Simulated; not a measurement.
**Run report: HCl, molecular dynamics (part 1 of 4)**

- system: HCl (Cmc2₁, 16 atoms in the cell)
- method: DFT PBE+D3(BJ), scalar-relativistic, plane waves, PAW, no spin polarisation

The structure derives from an entry of the Crystallography Open Database. Some settings of this run were made unusual or wrong on purpose.

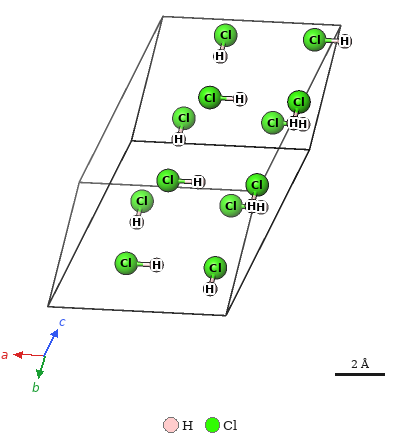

**Figure 1.** The structure as given in the input (ball-and-stick view of the cell of the calculation, seen at an oblique angle). Near neighbours in the crystal (not all of them lie inside the picture): H has 1 Cl at 1.29 Å; Cl has 1 H at 1.29 Å.

## Input
```yaml
crystal:
  lattice:
    - [0.0, 5.2161114234, 5.5464410603]
    - [0.0, 5.2161114234, -5.5464410603]
    - [-6.0130316725, -5.2161114234, 0.0]
  atoms:
    - { symbol: H, position: [0.4555, 0.6255, 1.0] }
    - { symbol: H, position: [0.4555, 0.6255, 0.5] }
    - { symbol: H, position: [0.9555, 0.1255, 0.0] }
    - { symbol: H, position: [0.9555, 0.1255, 0.5] }
    - { symbol: H, position: [0.6245, 0.2945, 0.0] }
    - { symbol: H, position: [0.6245, 0.2945, 0.5] }
    - { symbol: H, position: [0.1245, 0.7945, 1.0] }
    - { symbol: H, position: [0.1245, 0.7945, 0.5] }
    - { symbol: Cl, position: [0.125, 0.125, 0.0] }
    - { symbol: Cl, position: [0.125, 0.125, 0.5] }
    - { symbol: Cl, position: [0.625, 0.625, 0.0] }
    - { symbol: Cl, position: [0.625, 0.625, 0.5] }
    - { symbol: Cl, position: [0.625, 0.125, 0.0] }
    - { symbol: Cl, position: [0.625, 0.125, 0.5] }
    - { symbol: Cl, position: [0.125, 0.625, 0.0] }
    - { symbol: Cl, position: [0.125, 0.625, 0.5] }
basis:
  ecutwfc: 420
kpoints:
  mp_grid: { grid: [2, 2, 2], shift: [0.5, 0.5, 0.5] }
hamiltonian:
  xc: pbe
  dispersion: d3bj
scf:
  occupations: { method: fermi_dirac, width: 0.2241 }
  lower_state_search: "off"
  convergence: { dr2_threshold: 1.0e-07 }
output:
  forces: true
  stress: true
md:
  timestep: 2.0
  n_steps: 30
  ensemble: nve
  temperature: 2600.0
  initial_velocities: maxwell_boltzmann
  seed: 35837
```

Launched with:
```bash
dft run input.yaml --threads 4 --pin off --max-ram 5120MiB --backend cpu --events-out ev --progress --plain --runs-dir out
```

## What the program printed
```
Warning: md: disabling space-group detection — thermal motion breaks the input geometry's symmetry, so no spatial operation reduces the k-mesh or symmetrises the density; time reversal is kept, so that k and −k are solved as one point where they differ and the mesh holds both, and exact exchange and, on two spinor components, a DFT+U term hold to it where the run has them: on two components no moment then forms, and a state that bears one, which a typed moment (crystal.atoms[].spin; refused beside efield: under a hybrid functional) reaches, can lie lower, under hf by electronvolts; crystal.symmetry.detect: false (a key that needs symmetry detection or time reversal refuses this as the deck is read) with time_reversal: false beside it drops time reversal too
Warning: output.stress: scf.convergence.dr2_threshold = 1e-7 eV (the SCF's general default) is looser than the 1.6e-9 eV advised for a printed stress (1e-10 eV for each atom of the cell: 16). What an SCF threshold leaves in a stress goes as its square root, and in the free energy as the threshold itself, and one threshold admits the most on a small cell: of the crystals measured, under no hybrid functional and no lock of the moments, on runs that ended without the residual-converged pass, on stresses that held no estimate of that error, the worst erred by over 100 MPa in a component at 1e-7 eV an atom and by under 5 at 1e-10. Set scf.convergence.dr2_threshold to 1.6e-9 eV or tighter. The threshold is an SCF's pass mark: one that does not reach it within its budget of iterations ends unconverged, or closes short of it on a stop that the run arms, and scf.convergence.dr2_threshold's page says what that costs each kind of run
band count auto-derived: 52, from the close of a first SCF at 48 (N_el = 64.0; filled up to band 32; 48 by the electrons, moments and atoms)
Engine: dft, x86_64-unknown-linux-gnu
Pseudopotentials: kind: paw
Pseudopotential: H, paw, valence charge 1, recommended cutoff 420 eV (normal), H.paw
Pseudopotential: Cl, paw, valence charge 7, recommended cutoff 420 eV (normal), Cl.paw
Functional definition: PBE
  parameter kappa = 0.804
  parameter beta = 0.06672455060314922
  exchange = pbe_x(kappa = kappa, mu = beta*pi^2/3)
  correlation = pbe_c(beta = beta)
Crystal: 16 atoms, lattice volume = 347.924 Å³
Basis set: ecut = 420 eV, 6819 PW (Γ), exchange–correlation on 108×108×108 points (8 copies of the dense FFT grid, shifted against one another)
Bands: 48, of which v1, the nominal top of the filled ones, is band 32 counted from 1 (31 counted from 0)
Symmetry: 1 space group operations
k-points: 4 of 8 (time reversal used)
Non-local potential: H, projectors of the file, l = 0: 2, l = 1: 1
Non-local potential: Cl, projectors of the file, l = 0: 2, l = 1: 2, l = 2: 2
PAW form: soft (Blöchl's): semilocal exchange-correlation on the pseudo side does not see the compensation charge
PAW one-centre angular grid: H, 110 points (default); XC on 64 Gauss nodes
PAW one-centre angular grid: Cl, 110 points (default); XC on 64 Gauss nodes
Initial density: superposition of atomic densities (neutral atoms: chi_scale 0, normalization atom), corrected by the library's trained network
Initial wavefunctions: pseudopotential atomic-orbital guess
Functional: x = pbe(κ = 0.804, μ = 0.2195149727645171), c = pbe(β = 0.06672455060314922)
SCF iter   1: F=—  HF=-8772.082778 eV  |F-HF|=—  |Δ(HF+E_count)|=         —  Δρ=1.16e-3  dr2=2.01e-3  ethr=1.77e-3  ⟨swp⟩=8.2  Hψ=939  notcnv=0
preconditioner: auto → Resta (q_TF=auto, 2.058 Å⁻¹)  ε∞=2.5  [insulator: Δε(μ)=6.283 eV  Ē_g=13.170 eV  σ=0.224 eV  W_gap=1.00  n_scr=58 (ndim 8)  ℏωp=15.9 eV  f_vac=0.074  D(μ)=0.00/eV (n_scr^D=0)  ε∞_Penn≈2.5]
SCF iter   2: F=—  HF=-8772.080901 eV  |F-HF|=—  |Δ(HF+E_count)|=   1.88e-3  Δρ=6.56e-4  dr2=6.46e-4  ethr=3.13e-6  ⟨swp⟩=2.0  Hψ=363  notcnv=0
SCF iter   3: F=—  HF=-8772.081494 eV  |F-HF|=—  |Δ(HF+E_count)|=   5.93e-4  Δρ=2.02e-4  dr2=1.50e-4  ethr=1.01e-6  ⟨swp⟩=3.0  Hψ=296  notcnv=0
SCF iter   4: F=—  HF=-8772.081454 eV  |F-HF|=—  |Δ(HF+E_count)|=   4.03e-5  Δρ=6.70e-5  dr2=1.07e-5  ethr=2.35e-7  ⟨swp⟩=2.8  Hψ=309  notcnv=0
SCF iter   5: F=—  HF=-8772.081374 eV  |F-HF|=—  |Δ(HF+E_count)|=   7.93e-5  Δρ=6.80e-6  dr2=1.68e-7  ethr=1.68e-8  ⟨swp⟩=2.0  Hψ=287  notcnv=0
SCF iter   6: F=-8772.081375 eV  HF=-8772.081375 eV  |F-HF|=1.28e-8  |Δ(HF+E_count)|=   2.34e-7  Δρ=2.00e-6  dr2=1.16e-8  ethr=1.56e-10  ⟨swp⟩=4.2  Hψ=589  notcnv=0
SCF 1, on 48 bands, converged in 6 iterations: F = -8772.081375 eV; the run's SCF on all bands comes behind
  greatest PAW one-centre occupation: 0.908 electrons in one spin orbital (limit 2), on the Cl atom at site 11 (counted from 0), in its partial waves of l = 0
Bands: 52, of which v1, the nominal top of the filled ones, is band 32 counted from 1 (31 counted from 0)
Initial density: handed on by an earlier stage of this run
iter 1 solved again at ethr=5.33e-7 eV; its pass at ethr=3.10e-3 eV (dr2=3.41e-4 eV) is discarded
SCF iter   1: F=—  HF=-8772.081475 eV  |F-HF|=—  |Δ(HF+E_count)|=         —  Δρ=2.16e-6  dr2=1.35e-8  ethr=5.33e-7  ⟨swp⟩=3.0  Hψ=1675  notcnv=0
eigensolver tolerance schedule: the retry pair's looser diagonalisation over-reported the residual by 25178.97 of it (diagonalisation noise at an unbounded share of the residual, at the tolerance the schedule requests for it); recorded, not acted on — ethr = c·dr2/N_el stays at c = 1.0e-1
preconditioner: auto → Resta (q_TF=auto, 2.058 Å⁻¹)  ε∞=2.4  [insulator: Δε(μ)=6.293 eV  Ē_g=13.605 eV  σ=0.224 eV  W_gap=1.00  n_scr=58 (ndim 8)  ℏωp=15.9 eV  f_vac=0.073  D(μ)=0.00/eV (n_scr^D=0)  ε∞_Penn≈2.4]
SCF iter   2: F=—  HF=-8772.081375 eV  |F-HF|=—  |Δ(HF+E_count)|=   1.00e-4  Δρ=1.05e-6  dr2=3.04e-9  ethr=2.12e-11  ⟨swp⟩=5.0  Hψ=591  notcnv=0
SCF iter   3: F=-8772.081375 eV  HF=-8772.081375 eV  |F-HF|=1.34e-9  |Δ(HF+E_count)|=   5.71e-9  Δρ=3.88e-7  dr2=5.87e-10  ethr=4.75e-12  ⟨swp⟩=1.0  Hψ=584  notcnv=0
SCF 2 converged in 3 iterations: F = -8772.081375 eV  dr2 = 5.87e-10
  greatest PAW one-centre occupation: 0.908 electrons in one spin orbital (limit 2), on the Cl atom at site 14 (counted from 0), in its partial waves of l = 0
NSCF: frozen V_eff on 4 k-points
md step     0: t =     0.00 fs  T =  2600.0 K  F+E_penalty+E_count = -8772.08137465 eV  E_kin = 5.041140 eV  conserved = -8767.04023469 eV  P_inst = 1.6332 GPa  (9 SCF iters)
Initial wavefunctions: those handed on with the density
iter 1 solved again at ethr=6.40e-4 eV; its pass at ethr=3.10e-3 eV (dr2=4.09e-1 eV) is discarded
SCF iter   1: F=—  HF=-8770.626579 eV  |F-HF|=—  |Δ(HF+E_count)|=         —  Δρ=1.50e-2  dr2=4.16e-1  ethr=6.40e-4  ⟨swp⟩=1.0  Hψ=1199  notcnv=0
preconditioner: auto → Resta (q_TF=auto, 2.058 Å⁻¹)  ε∞=2.4  [insulator: Δε(μ)=5.793 eV  Ē_g=13.489 eV  σ=0.224 eV  W_gap=1.00  n_scr=58 (ndim 8)  ℏωp=15.9 eV  f_vac=0.075  D(μ)=0.00/eV (n_scr^D=0)  ε∞_Penn≈2.4]
SCF iter   2: F=—  HF=-8770.560694 eV  |F-HF|=—  |Δ(HF+E_count)|=   6.59e-2  Δρ=7.12e-3  dr2=7.78e-2  ethr=6.40e-4  ⟨swp⟩=2.0  Hψ=336  notcnv=0
SCF iter   3: F=—  HF=-8770.558808 eV  |F-HF|=—  |Δ(HF+E_count)|=   1.89e-3  Δρ=1.09e-3  dr2=2.96e-3  ethr=1.21e-4  ⟨swp⟩=2.0  Hψ=336  notcnv=0
SCF iter   4: F=—  HF=-8770.559481 eV  |F-HF|=—  |Δ(HF+E_count)|=   6.73e-4  Δρ=2.30e-4  dr2=2.65e-4  ethr=4.63e-6  ⟨swp⟩=2.5  Hψ=370  notcnv=0
SCF iter   5: F=—  HF=-8770.559585 eV  |F-HF|=—  |Δ(HF+E_count)|=   1.04e-4  Δρ=7.43e-5  dr2=2.98e-5  ethr=4.14e-7  ⟨swp⟩=2.0  Hψ=268  notcnv=0
SCF iter   6: F=—  HF=-8770.559509 eV  |F-HF|=—  |Δ(HF+E_count)|=   7.63e-5  Δρ=1.43e-5  dr2=7.67e-7  ethr=4.65e-8  ⟨swp⟩=2.2  Hψ=292  notcnv=0
SCF iter   7: F=-8770.559510 eV  HF=-8770.559510 eV  |F-HF|=9.20e-9  |Δ(HF+E_count)|=   7.17e-7  Δρ=4.30e-6  dr2=8.16e-8  ethr=1.56e-10  ⟨swp⟩=5.0  Hψ=704  notcnv=0
SCF 3 converged in 7 iterations: F = -8770.559510 eV  dr2 = 8.16e-8
  greatest PAW one-centre occupation: 0.914 electrons in one spin orbital (limit 2), on the Cl atom at site 10 (counted from 0), in its partial waves of l = 0
md step     1: t =     2.00 fs  T =  2072.0 K  F+E_penalty+E_count = -8770.55950959 eV  E_kin = 4.017376 eV  conserved = -8766.54213352 eV  P_inst = 1.2896 GPa  (7 SCF iters, 5 dispersion substeps)
[... from here on the SCF iterations and repeated set-up lines of each step are left out, up to the last step ...]
SCF 4 converged in 7 iterations: F = -8770.508266 eV  dr2 = 7.25e-8
md step     2: t =     4.00 fs  T =  1914.3 K  F+E_penalty+E_count = -8770.50826557 eV  E_kin = 3.711623 eV  conserved = -8766.79664253 eV  P_inst = -1.7347 GPa  (7 SCF iters, 5 dispersion substeps)
SCF 5 converged in 7 iterations: F = -8770.431199 eV  dr2 = 9.24e-8
md step     3: t =     6.00 fs  T =  1920.5 K  F+E_penalty+E_count = -8770.43119873 eV  E_kin = 3.723637 eV  conserved = -8766.70756188 eV  P_inst = -3.5928 GPa  (7 SCF iters, 5 dispersion substeps)
SCF 6 converged in 8 iterations: F = -8770.672578 eV  dr2 = 1.10e-8
md step     4: t =     8.00 fs  T =  1991.7 K  F+E_penalty+E_count = -8770.67257772 eV  E_kin = 3.861651 eV  conserved = -8766.81092623 eV  P_inst = -2.2032 GPa  (8 SCF iters, 5 dispersion substeps)
SCF 7 converged in 7 iterations: F = -8770.133620 eV  dr2 = 4.59e-8
md step     5: t =    10.00 fs  T =  1788.1 K  F+E_penalty+E_count = -8770.13362033 eV  E_kin = 3.467008 eV  conserved = -8766.66661278 eV  P_inst = 2.0835 GPa  (7 SCF iters, 5 dispersion substeps)
SCF 8 converged in 7 iterations: F = -8771.103707 eV  dr2 = 3.73e-8
md step     6: t =    12.00 fs  T =  2095.2 K  F+E_penalty+E_count = -8771.10370720 eV  E_kin = 4.062332 eV  conserved = -8767.04137568 eV  P_inst = 3.2872 GPa  (7 SCF iters, 5 dispersion substeps)
SCF 9 converged in 7 iterations: F = -8770.192794 eV  dr2 = 4.76e-8
md step     7: t =    14.00 fs  T =  1814.1 K  F+E_penalty+E_count = -8770.19279363 eV  E_kin = 3.517403 eV  conserved = -8766.67539043 eV  P_inst = 2.7189 GPa  (7 SCF iters, 5 dispersion substeps)
SCF 10 converged in 7 iterations: F = -8770.025612 eV  dr2 = 6.80e-8
md step     8: t =    16.00 fs  T =  1613.4 K  F+E_penalty+E_count = -8770.02561180 eV  E_kin = 3.128264 eV  conserved = -8766.89734812 eV  P_inst = -0.8574 GPa  (7 SCF iters, 5 dispersion substeps)
SCF 11 converged in 7 iterations: F = -8769.900579 eV  dr2 = 8.02e-8
md step     9: t =    18.00 fs  T =  1606.2 K  F+E_penalty+E_count = -8769.90057873 eV  E_kin = 3.114236 eV  conserved = -8766.78634284 eV  P_inst = -3.1438 GPa  (7 SCF iters, 5 dispersion substeps)
SCF 12 converged in 7 iterations: F = -8770.117308 eV  dr2 = 9.14e-8
md step    10: t =    20.00 fs  T =  1671.7 K  F+E_penalty+E_count = -8770.11730758 eV  E_kin = 3.241309 eV  conserved = -8766.87599813 eV  P_inst = -1.7179 GPa  (7 SCF iters, 5 dispersion substeps)
SCF 13 converged in 7 iterations: F = -8769.847378 eV  dr2 = 2.88e-8
md step    11: t =    22.00 fs  T =  1583.6 K  F+E_penalty+E_count = -8769.84737771 eV  E_kin = 3.070504 eV  conserved = -8766.77687349 eV  P_inst = 2.4663 GPa  (7 SCF iters, 5 dispersion substeps)
SCF 14 converged in 7 iterations: F = -8770.626636 eV  dr2 = 2.81e-8
md step    12: t =    24.00 fs  T =  1846.3 K  F+E_penalty+E_count = -8770.62663633 eV  E_kin = 3.579705 eV  conserved = -8767.04693161 eV  P_inst = 3.7958 GPa  (7 SCF iters, 5 dispersion substeps)
SCF 15 converged in 7 iterations: F = -8769.923061 eV  dr2 = 5.83e-8
md step    13: t =    26.00 fs  T =  1634.2 K  F+E_penalty+E_count = -8769.92306123 eV  E_kin = 3.168595 eV  conserved = -8766.75446649 eV  P_inst = 2.7705 GPa  (7 SCF iters, 5 dispersion substeps)
SCF 16 converged in 7 iterations: F = -8769.767548 eV  dr2 = 8.36e-8
md step    14: t =    28.00 fs  T =  1480.3 K  F+E_penalty+E_count = -8769.76754824 eV  E_kin = 2.870203 eV  conserved = -8766.89734510 eV  P_inst = -0.8188 GPa  (7 SCF iters, 5 dispersion substeps)
SCF 17 converged in 7 iterations: F = -8769.629707 eV  dr2 = 7.33e-8
md step    15: t =    30.00 fs  T =  1452.9 K  F+E_penalty+E_count = -8769.62970671 eV  E_kin = 2.817079 eV  conserved = -8766.81262741 eV  P_inst = -2.7124 GPa  (7 SCF iters, 5 dispersion substeps)
SCF 18 converged in 7 iterations: F = -8769.699320 eV  dr2 = 2.67e-8
md step    16: t =    32.00 fs  T =  1457.4 K  F+E_penalty+E_count = -8769.69932002 eV  E_kin = 2.825668 eV  conserved = -8766.87365226 eV  P_inst = -0.9954 GPa  (7 SCF iters, 5 dispersion substeps)
SCF 19 converged in 7 iterations: F = -8769.575209 eV  dr2 = 3.65e-8
md step    17: t =    34.00 fs  T =  1435.9 K  F+E_penalty+E_count = -8769.57520912 eV  E_kin = 2.784055 eV  conserved = -8766.79115443 eV  P_inst = 2.7124 GPa  (7 SCF iters, 5 dispersion substeps)
SCF 20 converged in 7 iterations: F = -8770.051210 eV  dr2 = 5.50e-8
md step    18: t =    36.00 fs  T =  1596.8 K  F+E_penalty+E_count = -8770.05121041 eV  E_kin = 3.096069 eV  conserved = -8766.95514110 eV  P_inst = 4.0182 GPa  (7 SCF iters, 5 dispersion substeps)
SCF 21 converged in 8 iterations: F = -8769.395550 eV  dr2 = 7.77e-9
md step    19: t =    38.00 fs  T =  1354.4 K  F+E_penalty+E_count = -8769.39554958 eV  E_kin = 2.626139 eV  conserved = -8766.76941057 eV  P_inst = 2.9524 GPa  (8 SCF iters, 5 dispersion substeps)
SCF 22 converged in 8 iterations: F = -8769.279494 eV  dr2 = 6.04e-9
md step    20: t =    40.00 fs  T =  1244.3 K  F+E_penalty+E_count = -8769.27949395 eV  E_kin = 2.412642 eV  conserved = -8766.86685160 eV  P_inst = -0.4161 GPa  (8 SCF iters, 5 dispersion substeps)
SCF 23 converged in 7 iterations: F = -8769.204142 eV  dr2 = 6.84e-8
md step    21: t =    42.00 fs  T =  1238.7 K  F+E_penalty+E_count = -8769.20414192 eV  E_kin = 2.401678 eV  conserved = -8766.80246344 eV  P_inst = -1.9388 GPa  (7 SCF iters, 5 dispersion substeps)
SCF 24 converged in 7 iterations: F = -8769.180504 eV  dr2 = 3.34e-8
md step    22: t =    44.00 fs  T =  1204.1 K  F+E_penalty+E_count = -8769.18050369 eV  E_kin = 2.334716 eV  conserved = -8766.84578748 eV  P_inst = 0.0347 GPa  (7 SCF iters, 5 dispersion substeps)
SCF 25 converged in 7 iterations: F = -8769.119727 eV  dr2 = 4.57e-8
md step    23: t =    46.00 fs  T =  1210.0 K  F+E_penalty+E_count = -8769.11972657 eV  E_kin = 2.346083 eV  conserved = -8766.77364372 eV  P_inst = 3.3597 GPa  (7 SCF iters, 5 dispersion substeps)
SCF 26 converged in 7 iterations: F = -8769.550470 eV  dr2 = 5.71e-8
md step    24: t =    48.00 fs  T =  1393.0 K  F+E_penalty+E_count = -8769.55047002 eV  E_kin = 2.700980 eV  conserved = -8766.84949045 eV  P_inst = 4.1840 GPa  (7 SCF iters, 5 dispersion substeps)
SCF 27 converged in 8 iterations: F = -8769.003059 eV  dr2 = 1.23e-8
md step    25: t =    50.00 fs  T =  1209.2 K  F+E_penalty+E_count = -8769.00305931 eV  E_kin = 2.344431 eV  conserved = -8766.65862874 eV  P_inst = 2.7363 GPa  (8 SCF iters, 5 dispersion substeps)
SCF 28 converged in 7 iterations: F = -8768.961124 eV  dr2 = 7.07e-8
md step    26: t =    52.00 fs  T =  1137.7 K  F+E_penalty+E_count = -8768.96112398 eV  E_kin = 2.205962 eV  conserved = -8766.75516223 eV  P_inst = -0.4750 GPa  (7 SCF iters, 5 dispersion substeps)
SCF 29 converged in 7 iterations: F = -8768.965375 eV  dr2 = 6.85e-8
md step    27: t =    54.00 fs  T =  1164.3 K  F+E_penalty+E_count = -8768.96537493 eV  E_kin = 2.257437 eV  conserved = -8766.70793812 eV  P_inst = -1.5918 GPa  (7 SCF iters, 5 dispersion substeps)
SCF 30 converged in 7 iterations: F = -8768.881232 eV  dr2 = 5.40e-8
md step    28: t =    56.00 fs  T =  1106.8 K  F+E_penalty+E_count = -8768.88123181 eV  E_kin = 2.145964 eV  conserved = -8766.73526826 eV  P_inst = 0.7035 GPa  (7 SCF iters, 5 dispersion substeps)
SCF 31 converged in 7 iterations: F = -8769.054469 eV  dr2 = 5.71e-8
md step    29: t =    58.00 fs  T =  1207.8 K  F+E_penalty+E_count = -8769.05446935 eV  E_kin = 2.341818 eV  conserved = -8766.71265093 eV  P_inst = 3.5961 GPa  (7 SCF iters, 5 dispersion substeps)
iter 1 solved again at ethr=8.05e-4 eV; its pass at ethr=3.10e-3 eV (dr2=5.15e-1 eV) is discarded
SCF iter   1: F=—  HF=-8769.536778 eV  |F-HF|=—  |Δ(HF+E_count)|=         —  Δρ=1.62e-2  dr2=5.24e-1  ethr=8.05e-4  ⟨swp⟩=1.0  Hψ=1140  notcnv=0
preconditioner: auto → Resta (q_TF=auto, 2.058 Å⁻¹)  ε∞=2.4  [insulator: Δε(μ)=4.873 eV  Ē_g=13.633 eV  σ=0.224 eV  W_gap=1.00  n_scr=58 (ndim 8)  ℏωp=15.9 eV  f_vac=0.165  D(μ)=0.00/eV (n_scr^D=0)  ε∞_Penn≈2.4]
SCF iter   2: F=—  HF=-8769.424412 eV  |F-HF|=—  |Δ(HF+E_count)|=   1.12e-1  Δρ=7.36e-3  dr2=8.29e-2  ethr=8.05e-4  ⟨swp⟩=3.0  Hψ=324  notcnv=0
SCF iter   3: F=—  HF=-8769.415739 eV  |F-HF|=—  |Δ(HF+E_count)|=   8.67e-3  Δρ=1.15e-3  dr2=2.41e-3  ethr=1.30e-4  ⟨swp⟩=2.0  Hψ=368  notcnv=0
SCF iter   4: F=—  HF=-8769.416331 eV  |F-HF|=—  |Δ(HF+E_count)|=   5.92e-4  Δρ=1.68e-4  dr2=1.64e-4  ethr=3.76e-6  ⟨swp⟩=2.0  Hψ=324  notcnv=0
SCF iter   5: F=—  HF=-8769.416407 eV  |F-HF|=—  |Δ(HF+E_count)|=   7.54e-5  Δρ=6.39e-5  dr2=2.73e-5  ethr=2.57e-7  ⟨swp⟩=2.0  Hψ=274  notcnv=0
SCF iter   6: F=—  HF=-8769.416307 eV  |F-HF|=—  |Δ(HF+E_count)|=   9.97e-5  Δρ=1.47e-5  dr2=8.29e-7  ethr=4.26e-8  ⟨swp⟩=2.0  Hψ=292  notcnv=0
SCF iter   7: F=—  HF=-8769.416308 eV  |F-HF|=—  |Δ(HF+E_count)|=   6.80e-7  Δρ=5.14e-6  dr2=1.36e-7  ethr=1.56e-10  ⟨swp⟩=5.0  Hψ=704  notcnv=0
SCF iter   8: F=-8769.416308 eV  HF=-8769.416308 eV  |F-HF|=4.50e-9  |Δ(HF+E_count)|=   2.23e-8  Δρ=1.09e-6  dr2=6.02e-9  ethr=1.56e-10  ⟨swp⟩=4.0  Hψ=576  notcnv=0
SCF 32 converged in 8 iterations: F = -8769.416308 eV  dr2 = 6.02e-9
  greatest PAW one-centre occupation: 0.918 electrons in one spin orbital (limit 2), on the Cl atom at site 13 (counted from 0), in its partial waves of l = 0
md step    30: t =    60.00 fs  T =  1412.2 K  F+E_penalty+E_count = -8769.41630753 eV  E_kin = 2.738122 eV  conserved = -8766.67818572 eV  P_inst = 4.0945 GPa  (8 SCF iters, 5 dispersion substeps)
```

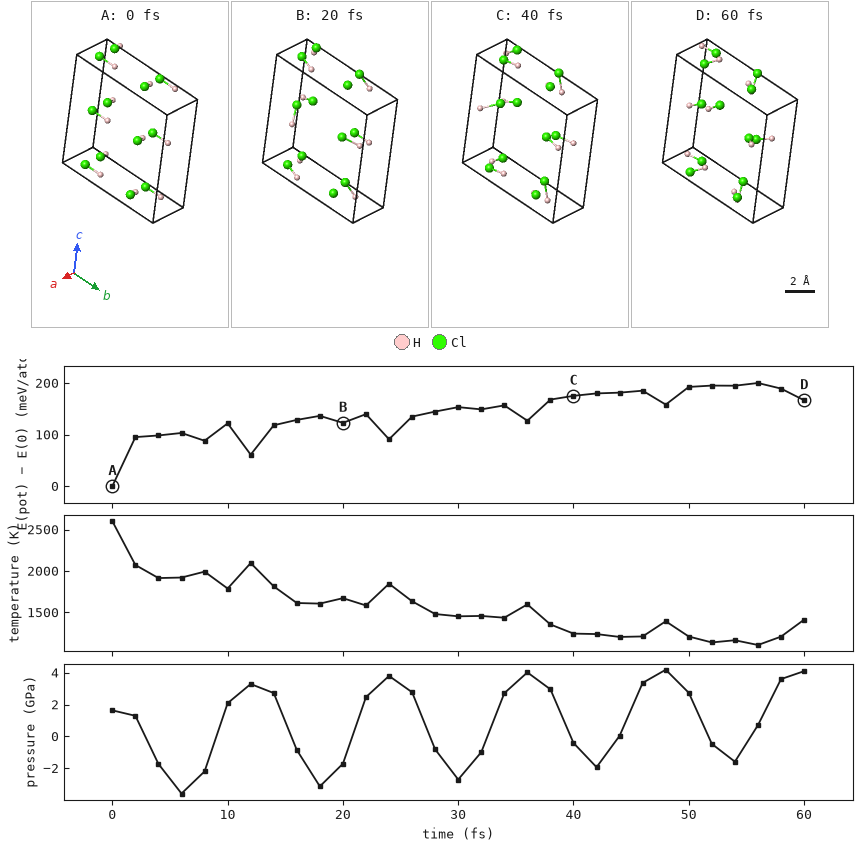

**Figure 2.** Frames of the molecular dynamics (ball-and-stick, reduced simulation cell, seen slightly off an axis) above the curves, on which the letters mark them. The trajectory kept here has 31 frames over 60 fs. The temperature starts at 2600 K, ranges from 1107 to 2600 K and averages 1302 K over the second half. The potential energy ends 166.6 meV/atom above its first value. The conserved quantity stays within 32 meV/atom. With the common drift removed, the root-mean-square displacement is 1.12 Å, and H2 has moved furthest (2.04 Å).

Cost: the PBE+D3(BJ) dynamics run behind this (16 atoms in its input) took 28 s of wall time on 4 threads (processor not recorded). The program was a development build.
